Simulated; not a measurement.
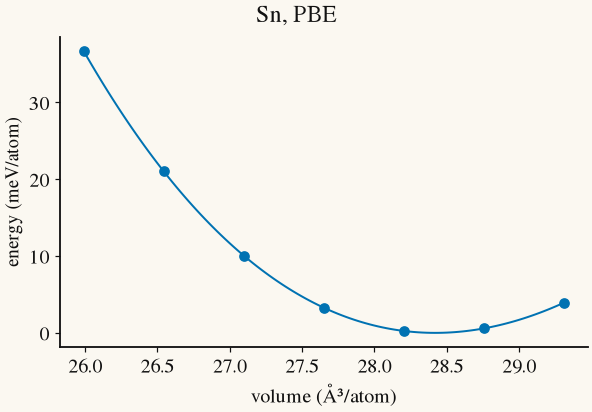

Plotted: energy against volume for Sn, space group I4_1/amd (No. 141).

Starting cell:
```xyz
2
Lattice="-2.9401 2.9401 1.5993 2.9401 -2.9401 1.5993 2.9401 2.9401 -1.5993" Properties=species:S:1:pos:R:3 pbc="T T T"
Sn    0.0000    0.0000    0.0000
Sn    0.0000    2.9401    0.7997
```

Computed with an electronic-structure code: all-electron LAPW DFT, no spin polarisation; energies at scaled volumes of the given cell, shape and fractions fixed, counted from the fit's minimum, third-order Birch-Murnaghan fit. Level: PBE.

```
         setting                                   value
          k mesh                                   9×9×9
     occupations                             Fermi–Dirac
  smearing width                                 0.05 eV
      potentials  all electron LAPW, scalar relativistic
program settings              basis error eV/atom 0.0005
```

From this curve and the settings, what does the calculation give for the pressure at the same points?

The pressure falls from 5.27 GPa at volume 25.99 Å³/atom to −1.37 GPa at 29.31 Å³/atom, and changes sign near 28.43 Å³/atom.

| volume (Å³/atom) | pressure (GPa) |
| --- | --- |
| 25.99 | 5.27 |
| 26.54 | 3.83 |
| 27.10 | 2.55 |
| 27.65 | 1.40 |
| 28.20 | 0.38 |
| 28.76 | −0.54 |
| 29.31 | −1.37 |

Limits of the calculation: the atomic fractions, and in a volume scan the shape, are frozen while scaling, which makes layered, chain and framework solids too stiff.

Run time: the PBE equation of state behind this (2 atoms in its input) needed 2.4 min of wall time on one thread of Arm Neoverse V2. The host was shared, so the time is rough. The program was a development build.
